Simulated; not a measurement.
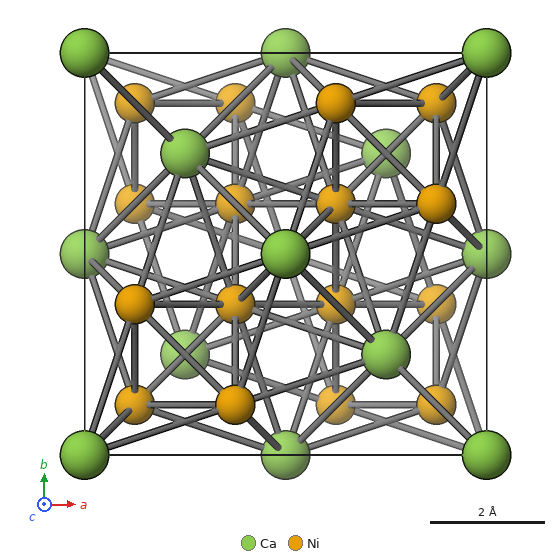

This ball-and-stick model is shown along the c axis. The lines enclose the conventional unit cell; boundary atoms appear with their images.

Lattice: a = 7.12 Å, b = 7.12 Å, c = 7.12 Å, α = 90.00°, β = 90.00°, γ = 90.00°.

The composition is CaNi2.

Question: Which Bravais lattice does it have?

Answer: Face-centred cubic.

Question: Describe the coordination of Ni.

Answer: Six Ca and six Ni (about 2.9 Å to Ca, 2.5 Å to Ni).

Question: What is the topology of the bonding, in broad terms?

Answer: The bonds build a three-dimensional framework.

The structure was taken from a structure listed in the Materials Project. Earlier steps of the study may have refined or changed the cell and positions. A calculation with the program used it as input.

A run of the r2SCAN single point behind this (6 atoms in its input) took 73 s on 2 threads of Arm Neoverse V1, with a peak memory of 0.9 GiB. The host was shared, so the time is rough. The program was a development build.
